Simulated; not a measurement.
# WO3: field-gradient calculation (part 2 of 2)

Continued. System: WO3 (Pnma, 16 atoms in the cell). Method: DFT, PBE, plane-wave PAW, default files, with spin-orbit coupling; cutoff 420 eV, 4×3×4 k-mesh, Fermi–Dirac smearing of 0.02 eV. The structure derives from a Materials Project entry. It belongs to a series of runs on one base structure; here: spin-orbit coupling.

Geometry of the input (Å; fractional positions):
```
5.3402  0.0000  0.0000
0.0000  7.4675  0.0000
0.0000  0.0000  5.2380
W  0.5000  0.0000  0.5000
W  0.0000  0.5000  0.0000
W  0.5000  0.5000  0.5000
W  0.0000  0.0000  0.0000
O  0.7825  0.4640  0.7161
O  0.2825  0.0360  0.7839
O  0.2175  0.5360  0.2839
O  0.7175  0.9640  0.2161
O  0.7175  0.5360  0.2161
O  0.2175  0.9640  0.2839
O  0.2825  0.4640  0.7839
O  0.7825  0.0360  0.7161
O  0.9917  0.2500  0.0717
O  0.4917  0.2500  0.4283
O  0.5083  0.7500  0.5717
O  0.0083  0.7500  0.9283
```

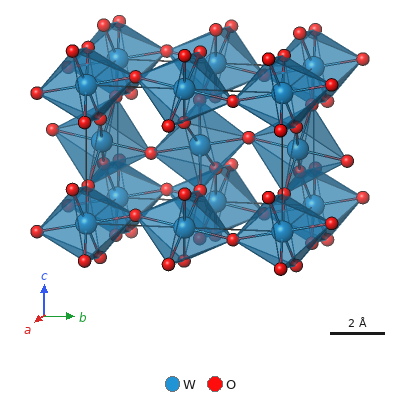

**Figure 1.** The structure (polyhedral view of the cell of the calculation, seen slightly off an axis; polyhedra are completed across the faces of the cell).

### Output, continued
```
--- PAW observables at the nuclei: V_zz in 10²¹ V/m², potentials from the cell's mean, atoms counted from 1 ---
  atom   1  W  V_zz =    +0.758224   η = 0.5009   by run symmetry: allowed
            electrostatic potential = -14857.826162 V   contact ρ = 8899588.268370 e/Å³
  atom   2  W  V_zz =    +0.758224   η = 0.5009   by run symmetry: allowed
            electrostatic potential = -14857.826162 V   contact ρ = 8899588.268370 e/Å³
  atom   3  W  V_zz =    +0.758224   η = 0.5009   by run symmetry: allowed
            electrostatic potential = -14857.826162 V   contact ρ = 8899588.268370 e/Å³
  atom   4  W  V_zz =    +0.758224   η = 0.5009   by run symmetry: allowed
            electrostatic potential = -14857.826162 V   contact ρ = 8899588.268370 e/Å³
  atom   5  O  V_zz =    +2.889982   η = 0.0546   by run symmetry: allowed   C_q = -1.7875 MHz
            electrostatic potential = -624.068764 V   contact ρ = 2157.492909 e/Å³
  atom   6  O  V_zz =    +2.889982   η = 0.0546   by run symmetry: allowed   C_q = -1.7875 MHz
            electrostatic potential = -624.068764 V   contact ρ = 2157.492909 e/Å³
  atom   7  O  V_zz =    +2.889982   η = 0.0546   by run symmetry: allowed   C_q = -1.7875 MHz
            electrostatic potential = -624.068764 V   contact ρ = 2157.492909 e/Å³
  atom   8  O  V_zz =    +2.889982   η = 0.0546   by run symmetry: allowed   C_q = -1.7875 MHz
            electrostatic potential = -624.068764 V   contact ρ = 2157.492909 e/Å³
  atom   9  O  V_zz =    +2.889982   η = 0.0546   by run symmetry: allowed   C_q = -1.7875 MHz
            electrostatic potential = -624.068764 V   contact ρ = 2157.492909 e/Å³
  atom  10  O  V_zz =    +2.889982   η = 0.0546   by run symmetry: allowed   C_q = -1.7875 MHz
            electrostatic potential = -624.068764 V   contact ρ = 2157.492909 e/Å³
  atom  11  O  V_zz =    +2.889982   η = 0.0546   by run symmetry: allowed   C_q = -1.7875 MHz
            electrostatic potential = -624.068764 V   contact ρ = 2157.492909 e/Å³
  atom  12  O  V_zz =    +2.889982   η = 0.0546   by run symmetry: allowed   C_q = -1.7875 MHz
            electrostatic potential = -624.068764 V   contact ρ = 2157.492909 e/Å³
  atom  13  O  V_zz =    +2.868199   η = 0.0184   by run symmetry: allowed   C_q = -1.7740 MHz
            electrostatic potential = -624.067681 V   contact ρ = 2157.495431 e/Å³
  atom  14  O  V_zz =    +2.868199   η = 0.0184   by run symmetry: allowed   C_q = -1.7740 MHz
            electrostatic potential = -624.067681 V   contact ρ = 2157.495431 e/Å³
  atom  15  O  V_zz =    +2.868199   η = 0.0184   by run symmetry: allowed   C_q = -1.7740 MHz
            electrostatic potential = -624.067681 V   contact ρ = 2157.495431 e/Å³
  atom  16  O  V_zz =    +2.868199   η = 0.0184   by run symmetry: allowed   C_q = -1.7740 MHz
            electrostatic potential = -624.067681 V   contact ρ = 2157.495431 e/Å³
--- Band table (eV; the first three rows and the last of 18) ---
  k-point 0: bands = ["-67.8041", "-67.8041", "-67.8035", "-67.8035", "-67.8029", "-67.8029", "-67.8023", "-67.8023", "-39.2455", "-39.2455", "-39.2359", "-39.2359", "-39.2266", "-39.2266", "-39.2166", "-39.2166", "-29.5831", "-29.5831", "-29.5778", "-29.5778", "-29.5736", "-29.5736", "-29.5441", "-29.5441", "-29.4909", "-29.4909", "-29.4600", "-29.4600", "-29.4539", "-29.4539", "-29.4492", "-29.4492", "-11.7019", "-11.7019", "-11.3637", "-11.3637", "-11.0638", "-11.0638", "-10.8922", "-10.8922", "-10.8916", "-10.8916", "-10.8381", "-10.8381", "-9.8973", "-9.8973", "-9.7906", "-9.7906", "-9.6660", "-9.6660", "-9.4028", "-9.4028", "-9.3377", "-9.3377", "-9.3306", "-9.3306", "-0.2567", "-0.2567", "-0.2210", "-0.2210", "-0.2113", "-0.2113", "-0.1269", "-0.1269", "0.1146", "0.1146", "0.4579", "0.4579", "1.2233", "1.2233", "1.3247", "1.3247", "1.3463", "1.3463", "1.4410", "1.4410", "3.0941", "3.0941", "3.2470", "3.2470", "3.3495", "3.3495", "3.3986", "3.3986", "3.4604", "3.4604", "3.7898", "3.7898", "3.9771", "3.9771", "4.0134", "4.0134", "4.2775", "4.2775", "4.4563", "4.4563", "4.5722", "4.5722", "4.7609", "4.7609", "4.9287", "4.9287", "5.2016", "5.2016", "5.5265", "5.5265", "5.6676", "5.6676", "5.7027", "5.7027", "5.7415", "5.7415", "5.7707", "5.7707", "5.8495", "5.8495", "5.8784", "5.8784", "5.8930", "5.8930", "6.2346", "6.2346", "6.3463", "6.3463", "6.5180", "6.5180", "6.5301", "6.5301", "7.4911", "7.4911", "7.5960", "7.5960", "7.6347", "7.6347", "8.0446", "8.0446", "10.3920", "10.3920", "10.4203", "10.4203", "10.8856", "10.8856", "11.0105", "11.0105", "11.3333", "11.3333", "11.4306", "11.4306", "11.8939", "11.8939", "12.2989", "12.2989", "13.4756", "13.4756", "13.4930", "13.4930", "13.6126", "13.6126", "13.9466", "13.9466"]
  k-point 1: bands = ["-67.8040", "-67.8040", "-67.8033", "-67.8033", "-67.8031", "-67.8031", "-67.8025", "-67.8025", "-39.2428", "-39.2428", "-39.2331", "-39.2331", "-39.2293", "-39.2293", "-39.2194", "-39.2194", "-29.5733", "-29.5733", "-29.5636", "-29.5636", "-29.5573", "-29.5573", "-29.5489", "-29.5489", "-29.4860", "-29.4860", "-29.4759", "-29.4759", "-29.4699", "-29.4699", "-29.4599", "-29.4599", "-11.5346", "-11.5346", "-11.1407", "-11.1407", "-11.0998", "-11.0998", "-10.8227", "-10.8227", "-10.7292", "-10.7292", "-10.6787", "-10.6787", "-10.0641", "-10.0641", "-10.0202", "-10.0202", "-9.7178", "-9.7178", "-9.6471", "-9.6471", "-9.6248", "-9.6248", "-9.4326", "-9.4326", "-0.1195", "-0.1195", "-0.1152", "-0.1152", "0.2870", "0.2870", "0.3575", "0.3575", "0.6797", "0.6797", "0.9125", "0.9125", "1.4736", "1.4736", "1.5433", "1.5433", "1.6053", "1.6053", "1.7748", "1.7748", "2.5877", "2.5877", "2.7249", "2.7249", "2.8530", "2.8530", "3.2073", "3.2073", "3.4261", "3.4261", "3.4346", "3.4346", "3.5904", "3.5904", "3.7412", "3.7412", "3.8693", "3.8693", "4.4468", "4.4468", "4.6035", "4.6035", "4.7282", "4.7282", "4.8622", "4.8622", "4.8840", "4.8840", "5.0078", "5.0078", "5.1150", "5.1150", "5.3843", "5.3843", "5.4324", "5.4324", "5.4371", "5.4371", "5.6302", "5.6302", "5.7135", "5.7135", "5.7524", "5.7524", "6.3106", "6.3106", "6.3940", "6.3940", "6.4172", "6.4172", "6.4995", "6.4995", "8.1802", "8.1802", "8.3828", "8.3828", "8.7037", "8.7037", "8.8484", "8.8484", "10.2517", "10.2517", "10.4651", "10.4651", "10.6156", "10.6156", "11.1328", "11.1328", "11.2504", "11.2504", "11.4527", "11.4527", "11.5977", "11.5977", "12.0621", "12.0621", "13.5970", "13.5970", "14.0425", "14.0425", "14.0831", "14.0831", "14.2874", "14.2874"]
  k-point 2: bands = ["-67.8035", "-67.8035", "-67.8035", "-67.8035", "-67.8029", "-67.8029", "-67.8029", "-67.8029", "-39.2360", "-39.2360", "-39.2360", "-39.2360", "-39.2263", "-39.2263", "-39.2263", "-39.2263", "-29.5610", "-29.5610", "-29.5610", "-29.5610", "-29.5201", "-29.5201", "-29.5201", "-29.5201", "-29.5140", "-29.5140", "-29.5140", "-29.5140", "-29.4734", "-29.4734", "-29.4734", "-29.4734", "-11.2399", "-11.2399", "-11.2399", "-11.2399", "-10.5839", "-10.5839", "-10.5839", "-10.5839", "-10.5162", "-10.5162", "-10.5162", "-10.5162", "-10.2804", "-10.2804", "-10.2804", "-10.2804", "-10.2371", "-10.2371", "-10.2371", "-10.2371", "-9.5590", "-9.5590", "-9.5590", "-9.5590", "-0.0936", "-0.0936", "-0.0936", "-0.0936", "1.5339", "1.5339", "1.5339", "1.5339", "1.7101", "1.7101", "1.7101", "1.7101", "1.9189", "1.9189", "1.9189", "1.9189", "1.9981", "1.9981", "1.9981", "1.9981", "2.1222", "2.1222", "2.1222", "2.1222", "2.2204", "2.2204", "2.2204", "2.2204", "2.7689", "2.7689", "2.7689", "2.7689", "2.8382", "2.8382", "2.8382", "2.8382", "3.7695", "3.7695", "3.7695", "3.7695", "4.1636", "4.1636", "4.1636", "4.1636", "4.9058", "4.9058", "4.9058", "4.9058", "5.0475", "5.0475", "5.0475", "5.0475", "5.1189", "5.1189", "5.1189", "5.1189", "5.9255", "5.9255", "5.9255", "5.9255", "6.0310", "6.0310", "6.0310", "6.0310", "6.0370", "6.0370", "6.0370", "6.0370", "6.2157", "6.2157", "6.2157", "6.2157", "9.3509", "9.3509", "9.3509", "9.3509", "9.5833", "9.5833", "9.5833", "9.5833", "10.2577", "10.2577", "10.2577", "10.2577", "10.3158", "10.3158", "10.3158", "10.3158", "10.9465", "10.9465", "10.9465", "10.9465", "11.5829", "11.5829", "11.5829", "11.5829", "13.9009", "13.9009", "13.9009", "13.9009", "15.7995", "15.7995", "15.7995", "15.7995"]
  k-point 17: bands = ["-67.8034", "-67.8034", "-67.8034", "-67.8034", "-67.8031", "-67.8031", "-67.8031", "-67.8031", "-39.2337", "-39.2337", "-39.2337", "-39.2337", "-39.2287", "-39.2287", "-39.2287", "-39.2287", "-29.5686", "-29.5686", "-29.5686", "-29.5686", "-29.5484", "-29.5484", "-29.5484", "-29.5484", "-29.4857", "-29.4857", "-29.4857", "-29.4857", "-29.4654", "-29.4654", "-29.4654", "-29.4654", "-11.2228", "-11.2228", "-11.2228", "-11.2228", "-11.0881", "-11.0881", "-11.0881", "-11.0881", "-10.6696", "-10.6696", "-10.6696", "-10.6696", "-10.0737", "-10.0737", "-10.0737", "-10.0737", "-9.6479", "-9.6479", "-9.6479", "-9.6479", "-9.5416", "-9.5416", "-9.5416", "-9.5416", "-0.1181", "-0.1181", "-0.1181", "-0.1181", "-0.1109", "-0.1109", "-0.1109", "-0.1109", "0.9463", "0.9463", "0.9463", "0.9463", "1.5435", "1.5435", "1.5435", "1.5435", "2.4085", "2.4085", "2.4085", "2.4085", "2.9270", "2.9270", "2.9270", "2.9270", "3.2304", "3.2304", "3.2304", "3.2304", "3.3908", "3.3908", "3.3908", "3.3908", "3.7500", "3.7500", "3.7500", "3.7500", "4.0521", "4.0521", "4.0521", "4.0521", "4.6068", "4.6068", "4.6068", "4.6068", "4.6496", "4.6496", "4.6496", "4.6496", "4.8307", "4.8307", "4.8307", "4.8307", "5.0611", "5.0611", "5.0611", "5.0611", "5.1536", "5.1536", "5.1536", "5.1536", "5.4315", "5.4315", "5.4315", "5.4315", "5.7394", "5.7394", "5.7394", "5.7394", "6.3602", "6.3602", "6.3602", "6.3602", "8.6811", "8.6811", "8.6811", "8.6811", "10.0116", "10.0116", "10.0116", "10.0116", "10.5422", "10.5422", "10.5422", "10.5422", "10.7019", "10.7019", "10.7019", "10.7019", "11.1771", "11.1771", "11.1771", "11.1771", "11.6565", "11.6565", "11.6565", "11.6565", "13.8164", "13.8164", "13.8164", "13.8164", "14.2715", "14.2715", "14.2715", "14.2715"]
--- Löwdin populations: 16 sites ---
  site symbol       q [e]
     0      W     12.0892
     1      W     12.0892
     2      W     12.0892
     3      W     12.0892
     4      O      6.5860
     5      O      6.5860
     6      O      6.5860
     7      O      6.5860
     8      O      6.5860
     9      O      6.5860
    10      O      6.5860
    11      O      6.5860
    12      O      6.5859
    13      O      6.5859
    14      O      6.5859
    15      O      6.5859
  spilling = 0.004779 (of n_electrons = 128.000000)
```

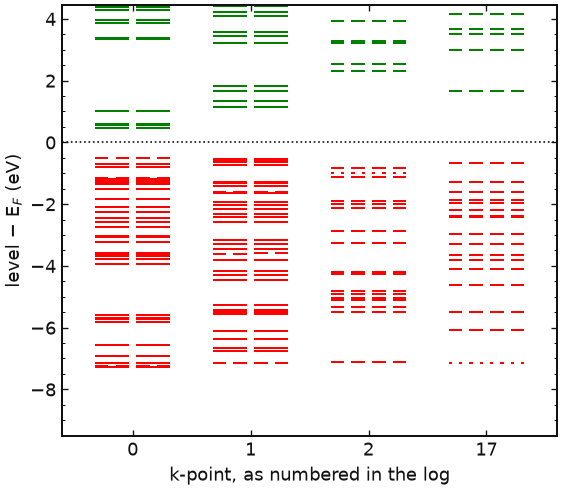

**Figure 2.** Kohn–Sham levels near the Fermi level (dotted) at the few k-points that the log prints; levels within 0.02 eV of each other stand side by side. Among these points the highest filled and lowest empty levels are 0.96 eV apart; the gap on the full mesh, 0.94 eV, has an edge at a point that isn't printed.

### Results in brief

```csv
quantity,value
outcome,converged
space group (tolerance 0.01 Å),Pnma (62)
electrons treated,128
free energy,−48451.3363 eV
Fermi energy,7.033 eV
gap on the k-point mesh,0.94 eV
net moment of the cell,0.00 μB
integrated absolute moment,0.00 μB
pressure,3.76 GPa
field gradient V_zz (10²¹ V/m²),"W 0.76, W 0.76, W 0.76, W 0.76, O 2.89, O 2.89, O 2.89, O 2.89 (the first 8 of 16 sites)"
largest force (length of the vector),0.038 eV/Å
hardware,"1 thread of Arm Neoverse V1, 24 GiB of memory available, shared host"
wall time,4.5 min
peak memory,1.4 GiB
```
